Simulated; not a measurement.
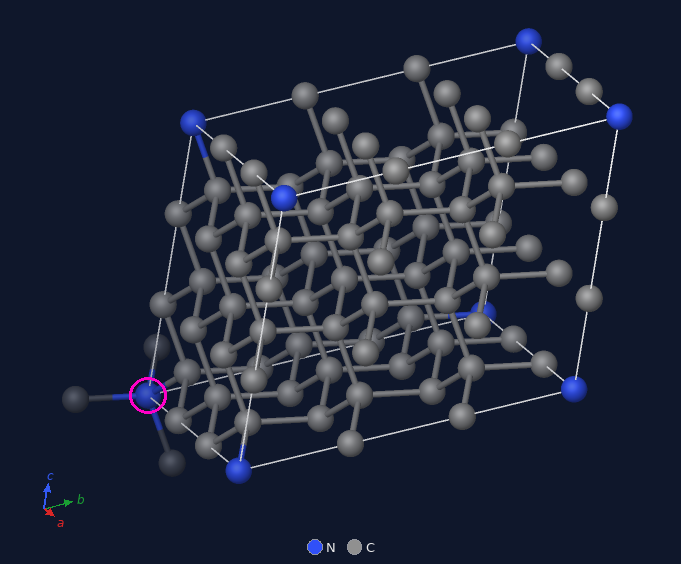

The image is a ball-and-stick drawing of a crystal, viewed slightly off an axis. The lines enclose the simulation cell; boundary atoms appear with their images. The neighbours of the ringed atom that lie outside the box are added in fainter colours.

The composition is C₅₃N.

What do the bonds build: molecules, chains, layers or a framework?

The bonds build a three-dimensional framework.

What sits at the ringed site, and what is around it?

It is the only nitrogen atom in the cell, bonded to four C in a tetrahedral arrangement.

It derives from a measured structure from the Crystallography Open Database, repeated into a supercell with a point defect put in. Earlier steps of the study may have refined or changed the cell and positions. The program was used for an electronic-structure calculation on it.

Cost: the run behind this (54 atoms in its input) needed 39 s of wall time on one thread of Arm Neoverse V1. The host was shared, and the program was a development build.
